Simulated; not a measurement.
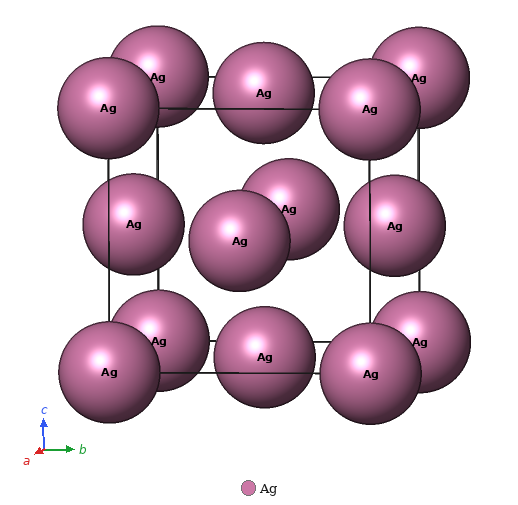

This spheres-only model is shown slightly off an axis. The lines enclose the drawn cell (a repeat of the simulation cell); boundary atoms appear with their images.

The cell is given by a = 4.087 Å, b = 4.087 Å, c = 4.087 Å, α = 88.85°, β = 88.85°, γ = 88.85°.

Q: How many atoms belong to the cell?

A: 4 (silver), counting shared atoms by their share.

Q: Which ideal structure underlies this cell?

A: Strictly the space group is R-3m (No. 166, within 0.01 Å). It is a distorted form of a face-centred cubic structure, space group Fm-3m (No. 225) within 0.25 Å: face-centred cubic (Cu type).

The model was built from a structure as deposited in the Crystallography Open Database. The cell was then strained or its atoms displaced on purpose. It was run through an electronic-structure code as a DFT input.

The run behind this needed 11 s on one thread of Arm Neoverse V2, with a peak memory of 0.45 GiB. The host was shared, so the time is rough. The program was a development build.
